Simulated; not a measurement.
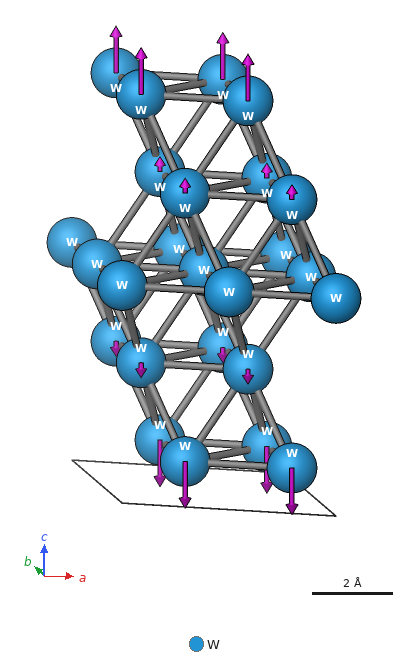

This is a relaxation of a slab of composition W (cut from the Fm-3m phase). The starting structure is drawn; purple arrows show the displacements, 30 times their true length.

The picture is a ball-and-stick view of the 2 × 2 repeat of the cell, outlined in the plane, without the vacuum, seen slightly off an axis.

Case: (1 1 1) slab, atoms relaxed. The slab is the (1 1 1) face of W.

The calculation used DFT PBEsol, scalar-relativistic, plane waves, PAW.

Input
```yaml
crystal:
  lattice:
    - [2.8270069242, 0.0, 0.0]
    - [-1.4135034621, 2.448259813, 0.0]
    - [0.0, 0.0, 24.2329659515]
  atoms:
    - { symbol: W, position: [0.6666666667, 0.3333333333, 0.3094957512] }
    - { symbol: W, position: [0.3333333333, 0.6666666667, 0.4047478756] }
    - { symbol: W, position: [0.0, 0.0, 0.5] }
    - { symbol: W, position: [0.6666666667, 0.3333333333, 0.5952521244] }
    - { symbol: W, position: [0.3333333333, 0.6666666667, 0.6905042488] }
basis:
  ecutwfc: 420
kpoints:
  mp_grid: { grid: [12, 12, 1] }
hamiltonian:
  xc: pbesol
scf:
  occupations: { method: gaussian, width: 0.1 }
output:
  forces: true
  eigenvalues: true
  write_density: true
  write_potential: true
  elf: true
  volumetric_format: npy
relax:
  adjacent_minimum: "off"
  f_tol: 0.02
  max_steps: 60
efield:
  axis: 3
  dipole_correction: true
  ramp_width: 0.04
```

Run as
```bash
dft run input.yaml --threads 1 --pin off --max-ram 2560MiB --backend cpu --events-out ev --progress --plain --runs-dir out
```

Question: What happened in the run?

Answer: The energy falls by 6.2 meV per cell of the calculation in 2 accepted moves (3 points after the start). Largest force component: 0.22 eV/Å at the start, 0.0047 eV/Å at the end. The line search rejected the trial step at point 1 of the run, counted from 0. The largest moves relative to the layer's centre, 0.041 Å, are those of W1 and W5. W1 goes along the normal (−c). The cell stays as it was. Among the contacts that change: W1–W2 2.827 → 2.849 Å, W2–W3 2.827 → 2.838 Å.

The PBEsol relaxation behind this (5 atoms in its input) took 78 s of wall time on one thread of Intel Xeon Platinum 8259CL (Skylake/Cascade Lake), with a peak memory of 0.48 GiB. The host was shared, and the program was a development build.
